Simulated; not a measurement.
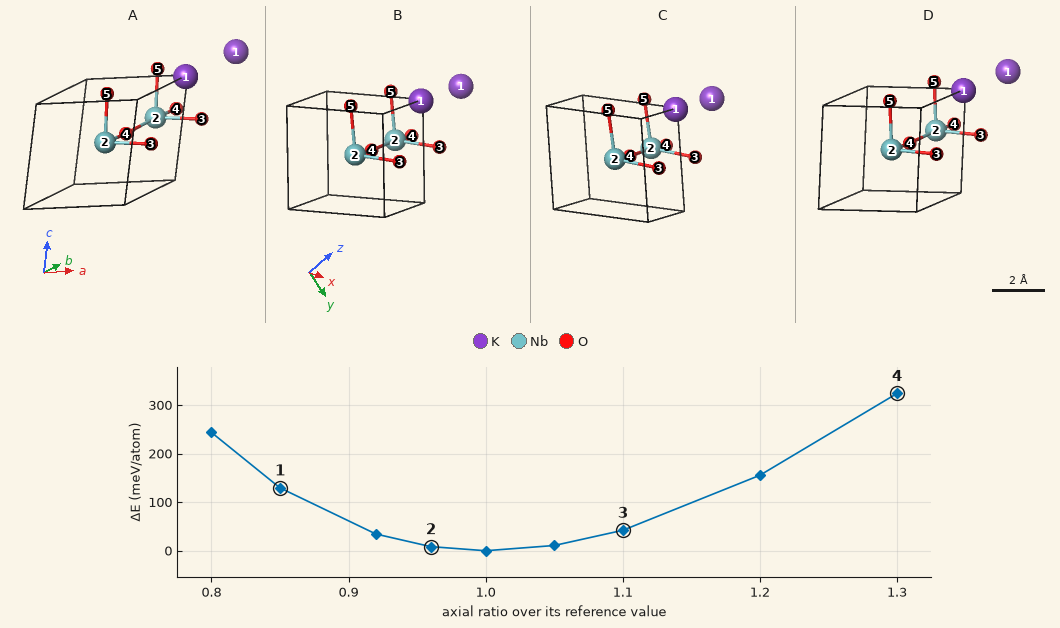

Energy scan for crystalline KNbO3 (R3m), in which the ratio of the cell's length along z to its lengths across, counted as 1 for the reference, is changed at fixed volume (a c/a path), with the atoms kept at their fractional coordinates. x, y and z are the Cartesian axes of the input. The frames are shuffled; the numbered points of the plot belong to them. A ball-and-stick model of the cell of the calculation, repeated 1 × 2 × 1 with one cell outlined, seen slightly off an axis.

The calculation used DFT PBE, scalar-relativistic, plane waves, PAW. (plane-wave cutoff 420 eV; k-point mesh 9 × 9 × 9; occupations gaussian; smearing width 0.05 eV; no spin polarisation). Energies (free energies at the smearing named) are counted from the cell as listed in its source, which wasn't relaxed.

Match the frames to the points.

Point 1 is frame C (the relative ratio 0.85, 129 meV/atom); 2 is frame B (the relative ratio 0.96, 8 meV/atom); 3 is frame D (the relative ratio 1.10, 42 meV/atom); 4 is frame A (the relative ratio 1.30, 324 meV/atom). Of the computed points the lowest is at the relative ratio 1.00, 0 meV/atom. The end points stand at 244 meV/atom (0.80) and 324 meV/atom (1.30). The distortion keeps the space group R3m. At the relative ratio 1.30 the cell of the drawing goes a 4.050 → 4.118 Å, b 4.050 → 4.118 Å, c 4.050 → 4.118 Å, α 89.8° → 79.0°, β 89.8° → 79.0°, γ 89.8° → 79.0°.

Cost: 9 of the runs behind this (PBE single point; inputs of 5 atoms) took 5.8 to 6.6 s of wall time each (median 6.1 s), on one thread (processor not recorded). Launch command: `dft run input.yaml --threads 1 --pin off --max-ram 1228MiB --backend cpu --events-out ev --progress --plain --runs-dir out`. The program was a development build.
